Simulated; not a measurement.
Input file:

```
crystal:
  lattice:
    - [4.0335084316, 0.0, 0.0]
    - [0.0, 4.0335084316, 0.0]
    - [0.0, 0.0, 4.0335084316]
  atoms:
    - { symbol: Ti, position: [0.5, 0.5, 0.0] }
    - { symbol: Ti, position: [0.0, 0.5, 0.5] }
    - { symbol: Ti, position: [0.5, 0.0, 0.5] }
    - { symbol: O, position: [0.0, 0.5, 0.0] }
    - { symbol: O, position: [0.5, 0.0, 0.0] }
    - { symbol: O, position: [0.0, 0.0, 0.5] }
basis:
  ecutwfc: 420
kpoints:
  mp_grid: { grid: [10, 10, 10] }
  band_path:
    path:
      - [[0.0, 0.0, 0.0], [0.0, 0.5, 0.0], [0.5, 0.5, 0.0], [0.0, 0.0, 0.0], [0.5, 0.5, 0.5], [0.0, 0.5, 0.0]]
      - [[0.5, 0.5, 0.5], [0.5, 0.5, 0.0]]
    npoints: 14
hamiltonian:
  xc: pbesol
scf:
  occupations: { method: gaussian, width: 0.1 }
  n_extra_bands: 15
output:
  forces: true
  stress: true
  eigenvalues: true
  populations: true
  dos: { projected: true, de: 0.02, nscf_kmesh: { grid: [15, 15, 15] } }
  bader: true
  write_density: true
  write_potential: true
  elf: true
  volumetric_format: npy
checkpoint:
  read: start.run
  write: ck
  compress: false
  write_wavefunctions: false
  write_every: 100000
```

Run with:

```sh
dft run input.yaml --threads 1 --pin off --max-ram 2560MiB --backend cpu --events-out ev --progress --plain --runs-dir out
```

Below, planes, directions and counts refer to the conventional cell (a = 4.03 Å, b = 4.03 Å, c = 4.03 Å, α = 90.00°, β = 90.00°, γ = 90.00°).

Space group Pm-3m; a cell that goes back to a database of computed crystals (as listed there, or changed since), not necessarily the ambient phase; computed without spin polarisation.

All numbers below come from DFT PBEsol, scalar-relativistic, plane waves, PAW.

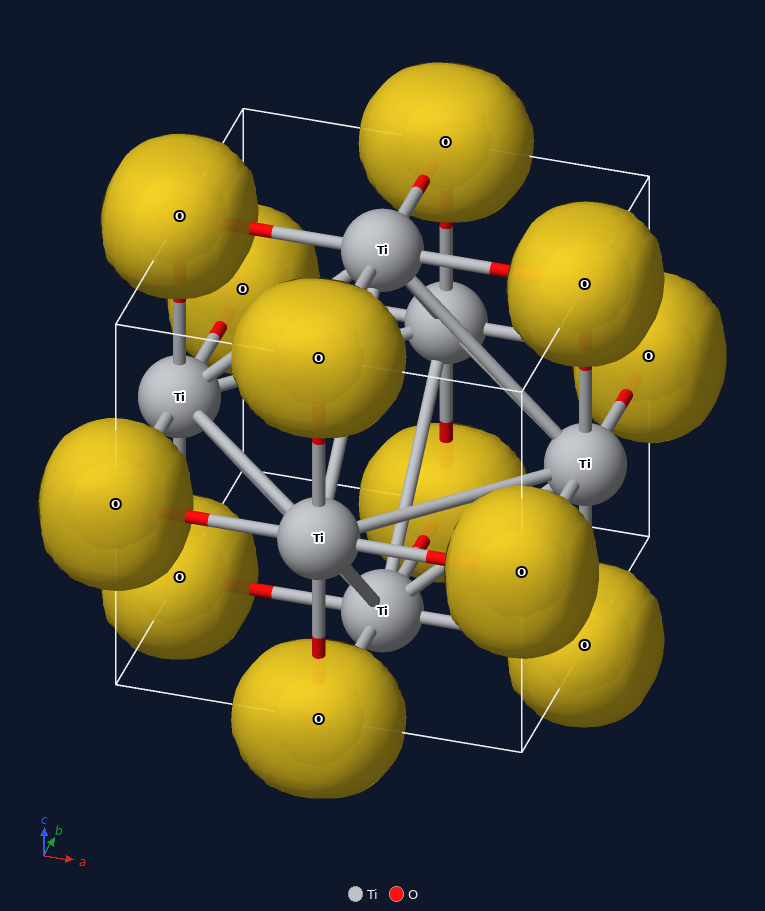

TiO. Isosurface of the electron localisation function at 0.75 (yellow), seen at an oblique angle. Only the valence region is drawn (cores and ρ < 0.01 e/Å³ removed). Sticks mark near contacts.

In a PAW calculation such maps are meaningful between the atoms, not at the nuclei.

### What do the ELF domains correspond to?

At this value the surface marks out three regions wrapped around O (the valence shell of each), counted in one cell of 6 atoms. Regions shared between cells count once.

Values along some short contacts:
Ti–O (2.02 Å): the ELF peaks at about 0.80 in the valence shell of O, 0.6 Å from its nucleus, and is about 0.15 at the midpoint: no localised pair shows between them. Ti–Ti (2.85 Å): the ELF is about 0.20 at the midpoint (no shared electron pair shows on this line).

Cost: a run of the calculation behind this (6 atoms in its input, 3 SCF iterations) took 37 s of wall time on one thread of Intel Xeon 6975P-C (Granite Rapids), with a peak memory of 0.48 GiB. The host was shared with other jobs. The program was a development build.
